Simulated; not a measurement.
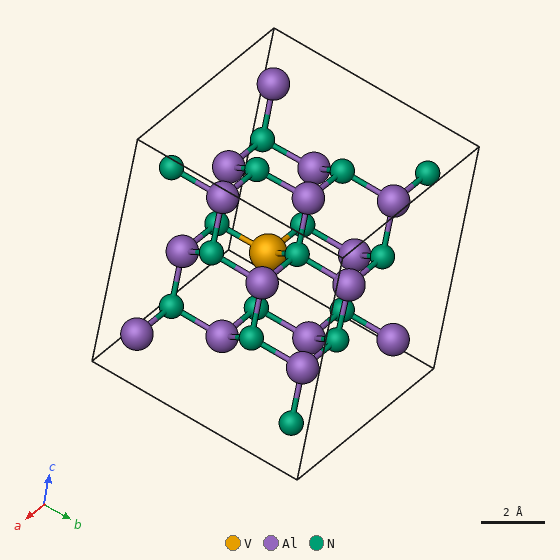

Drawn in the ball-and-stick manner and seen from a general direction. The wireframe shows the supercell. The host is AlN, in a cell of 32 sites, and the cell carries a charge of +1.

Question: What defect is present?

Answer: Vanadium on an aluminium site (a substitutional impurity). It is bonded to four N in a tetrahedral arrangement at about 1.9 Å.

Results below were computed with DFT PBE, scalar-relativistic, plane waves, PAW; the settings were an energy cutoff of 420 eV, 2×2×2 k-points, Gaussian smearing of 0.01 eV, collinear spins.

Question: Is there a net spin in the supercell?

Answer: Yes, 1.0 μB in the cell.

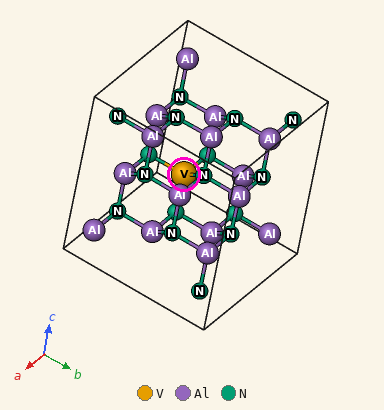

The same cell with a ring at the defect's site.

The atoms were relaxed in the host's cell with the program, DFT PBE, scalar-relativistic, plane waves, PAW.

Timing: the PBE relaxation behind this (32 atoms in its input) took 2.4 min of wall time on 4 threads of Arm Neoverse V1, with a peak memory of 1.2 GiB. The machine was shared, so the time is rough. The program was a development build.
